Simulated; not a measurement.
System: Cu, space group I4/mmm (No. 139).

Structure:
```yaml
crystal:
  lattice:
    - [-1.44279, 1.44279, 1.37608]
    - [1.44279, -1.44279, 1.37608]
    - [1.44279, 1.44279, -1.37608]
  atoms:
    - { symbol: Cu, position: [0.00000, 0.00000, 0.00000] }
```

Calculation: deformation of a crystal at fixed volume, lengths along the axis scaled against those across it, fractional coordinates fixed, by plane-wave density functional theory with PAW datasets, free energies less that of the undisturbed cell, pressure positive in compression; scalar-relativistic. Level: r2SCAN, no spin polarisation.

wave cutoff 500 eV; k mesh 26×26×26; occupations Gaussian; smearing width 0.15 eV; k shift (0, 0, 0) (mesh steps); start as given; path tetragonal; axis direction (0, 0, 1) (Cartesian unit vector).

Predict the energy change and pressure against relative axial ratio. The relative axial ratio takes the values 0.80, 0.85, 0.92, 0.96, 1.00, 1.05, 1.10, 1.20, 1.30.

The energy change falls from 73.87 meV/atom at relative axial ratio 0.80 to −20.57 meV/atom at 1.30. The pressure goes from 4.587 GPa at relative axial ratio 0.80 to 0.095 GPa at 1.30, not monotonically.

```tsv
axial ratio relative to the start	energy change (meV/atom)	pressure (GPa)
0.80	73.87	4.587
0.85	29.11	2.358
0.92	4.40	0.779
0.96	0.71	0.449
1.00	0.00	0.292
1.05	-0.05	0.231
1.10	-0.80	0.268
1.20	-7.97	0.277
1.30	-20.57	0.095
```

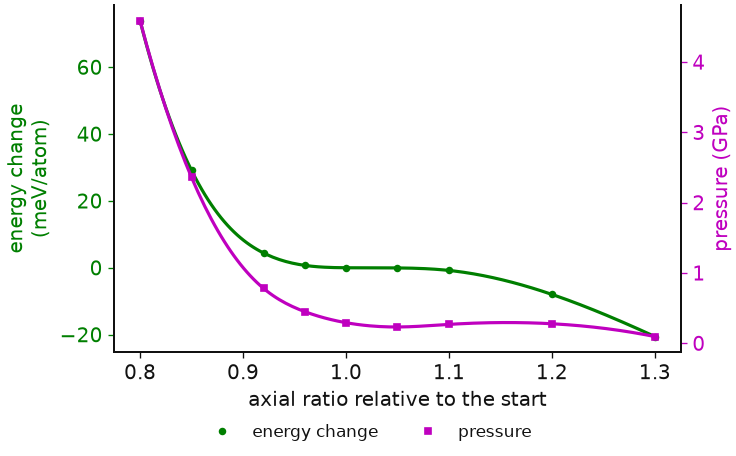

Caveats: reference crystal is not relaxed; the atomic fractions, and in a volume scan the shape, are frozen while scaling, which makes layered, chain and framework solids too stiff.

Timing: 9 of the runs behind this (r2SCAN single point) needed 19 to 23 s of wall time each (median 19 s), on one thread of Intel Xeon at 2.7 GHz. Launch command: `dft run input.yaml --threads 1 --pin off --max-ram 2560MiB --backend cpu --events-out ev --progress --plain --runs-dir out`. The hosts were shared, so the times are rough. The program was a development build.
